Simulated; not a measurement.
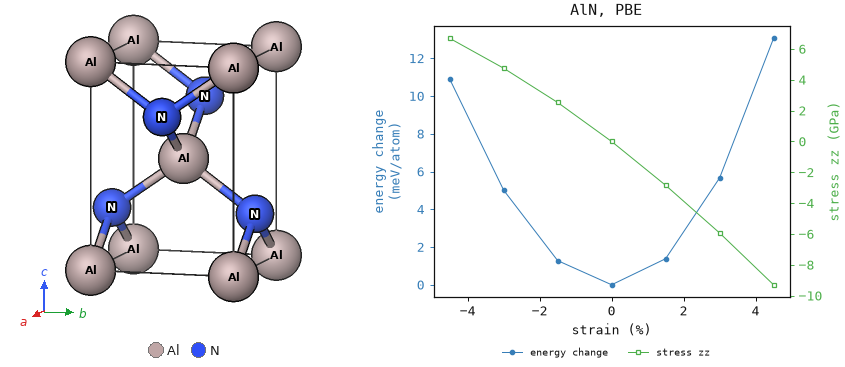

**Figure.** Energy change and stress zz against strain for AlN, space group F-43m (No. 216). The cell is drawn beside the plot.

The energy rises on both sides of the starting structure, which is therefore the lowest of these points. The energy change is 10.90 meV/atom at strain −4.5 % and 13.06 meV/atom at 4.5 %; the lowest computed point is at strain 0.0 % (0.00 meV/atom). The stress zz falls from 6.69 GPa at strain −4.5 % to −9.29 GPa at 4.5 %, and changes sign near 0.0 %.

How it was computed, with an electronic-structure code: energy, stress and cell of a relaxed crystal along a series of strains, atoms and what the cell freedom names relaxed within the symmetry; stress is positive in compression; plane waves with PAW datasets, Γ-centred k mesh; energies extrapolated to zero smearing. Level: PBE, no spin polarisation.

wave cutoff 420 eV; k mesh 8×8×6; occupations Gaussian; smearing width 0.02 eV; strain kind uniaxial along c; cell freedom lengths a and b free, angles held.

Cell as given: a = 3.114 Å, b = 3.114 Å, c = 4.403 Å, α = 90.00°, β = 90.00°, γ = 90.00°; 4 atoms.

Wall times with 4 atoms in the input: PBE single point, 1.9 s; PBE cell relaxation (6 runs), 14 to 23 s each. They ran on one thread of Intel Xeon Platinum 8488C (Sapphire Rapids). The times give a sense of scale, and aren't a controlled comparison. The hosts were shared, and the program was a development build.
